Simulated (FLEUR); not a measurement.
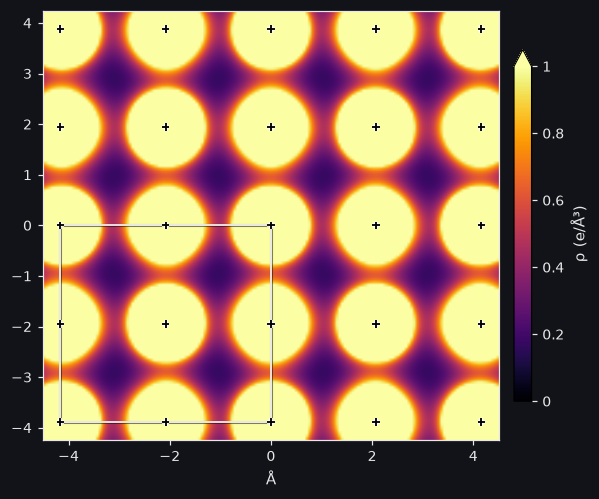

The total electron density on a plane through atoms (crosses mark nuclei in the plane).

Theory: FLEUR, Kohn-Sham DFT of a periodic cell, PBE, all-electron.

Candidates:
A. TiAl, a = 4.48 Å, b = 4.50 Å, c = 3.19 Å, α = 89.95°, β = 91.77°, γ = 89.68°. Space group P-1; a structure from a database of computed crystals, not necessarily the ambient phase; changed on purpose from its base cell (cell strained at random at fixed volume).
B. Ag2O, a = 3.22 Å, b = 3.22 Å, c = 4.99 Å, α = 90.00°, β = 90.00°, γ = 120.00°. Space group P-3m1; a cell that goes back to a database of computed crystals (as listed there, or changed since), not necessarily the ambient phase.
C. CuO, a = 4.16 Å, b = 4.16 Å, c = 3.89 Å, α = 90.00°, β = 90.00°, γ = 90.00°. Space group P4/mmm; a cell that goes back to a database of computed crystals (as listed there, or changed since), not necessarily the ambient phase.

Which system is this?

Answer. Candidate C: CuO on the (010) plane of the conventional cell, which holds Cu and O. Cu–O (1.94 Å): ρ is about 0.63 e/Å³ halfway. Cu–O (2.08 Å): the density is about 0.46 e/Å³ at the midpoint.

Time and hardware: 3 timed runs behind this (PBE single point; inputs of 2 to 6 atoms) took 40 s to 37 min of wall time each, on one thread of AMD EPYC (Zen 3) or Arm Neoverse V1. Launch command of the longest: `inpgen -f crystal.txt -profile fastHighL; fleur_MPI`. The hosts were shared with other jobs, which can slow a run.
